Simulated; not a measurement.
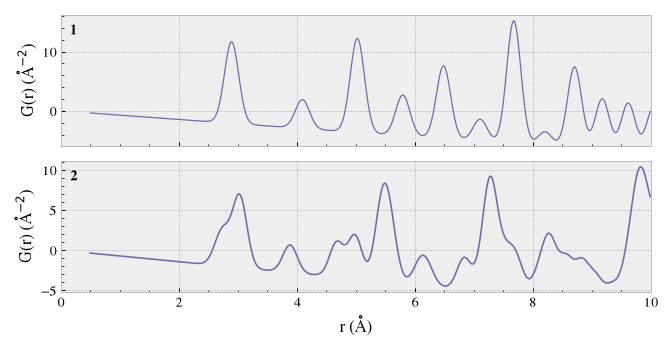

Each curve is a calculated neutron PDF: distances of the static structure, each pair weighted by the product of the tabulated coherent neutron scattering lengths (natural isotope mix where the element has one), broadened by Gaussians with σ = 0.12 Å.

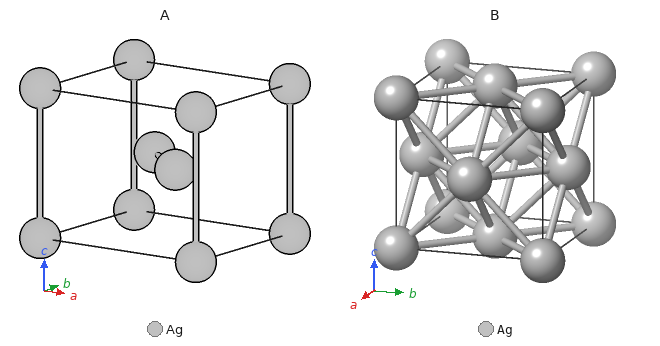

Candidate polymorphs:

A. Ag, a = 4.676 Å, b = 4.676 Å, c = 2.798 Å, α = 90.00°, β = 90.00°, γ = 120.00°, P6/mmm

B. Ag, a = 4.104 Å, b = 4.104 Å, c = 4.104 Å, α = 90.00°, β = 90.00°, γ = 90.00°, Fm-3m

Origins: A, the end point of a relaxation with DFT, r2SCAN, plane waves (500 eV) with PAW, scalar-relativistic; the starting structure was generated, so it need not be a known form of this composition; B, the end point of a relaxation with the program, DFT, r2SCAN, plane waves (500 eV) with PAW, scalar-relativistic.

Which PDF belongs to which candidate?

curve 1 is B (Ag, first clear peaks at 2.90 Å (Ag–Ag) and 4.10 Å (Ag–Ag)); curve 2 is A (Ag, first clear peaks at 3.02 Å (Ag–Ag) and 3.89 Å (Ag–Ag)).

Of two timed runs behind this (r2SCAN relaxation), the shorter took 15 s of wall time and the longer 68 s, on one thread of Intel Xeon Platinum 8259CL (Skylake/Cascade Lake), where recorded. Some hosts were shared, and the program was a development build.
